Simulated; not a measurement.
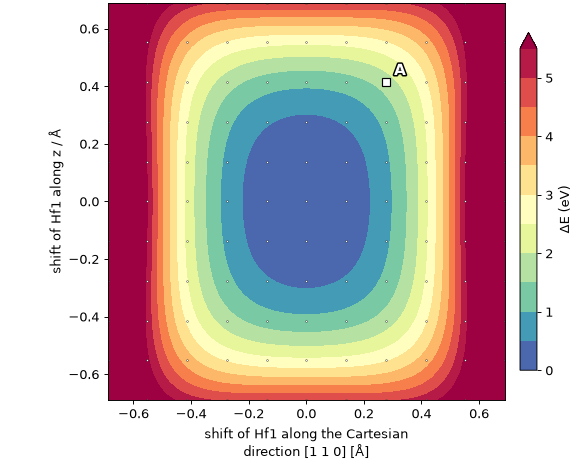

HfO₂ (P4_2/mnm, No. 136; 6 atoms in the cell). 
- One atom moved over a plane, all else fixed (x along [1 0 0], y along [0 1 0], z along [0 0 1] of the conventional cell).
- The first coordinate is: shift of Hf1 along the Cartesian direction [1 1 0]; the second: shift of Hf1 along z.
- Nothing is relaxed (all other atoms fixed).
- The grid has 11 × 11 points; 36 points were computed and 85 follow by symmetry.
- Points are written as (first, second).
- Energies are in eV per cell, from the lowest grid point.
- Method: DFT PBEsol, scalar-relativistic, plane waves, PAW. Settings: cutoff 420 eV, k-mesh 6×6×8 in the order of the run's cell vectors, gaussian smearing 0.05 eV, no spin polarisation.

The picture shows filled contours, dots at the grid points, one colour for all values above the top of the scale, the point A. Between grid points the surface is interpolated.

Q: Which way does the force act at A, and how strong is it?

A: A, at (0.276 Å, 0.414 Å), is not a stationary point. The computed force is 8.2 eV/Å in the plane, pointing down and left in the picture (components −5.4 and −6.2 eV/Å).

PAW datasets: the set soft_1.

Time and hardware: the run behind this (6 atoms in its input) took 8.3 min on 2 threads of Intel Xeon Platinum 8488C (Sapphire Rapids). The command was `dft run input.yaml --threads 2 --pin off --max-ram 4096MiB --backend cpu --events-out ev --progress --plain --runs-dir out`. The host was shared, so the time is rough. The program was a development build.
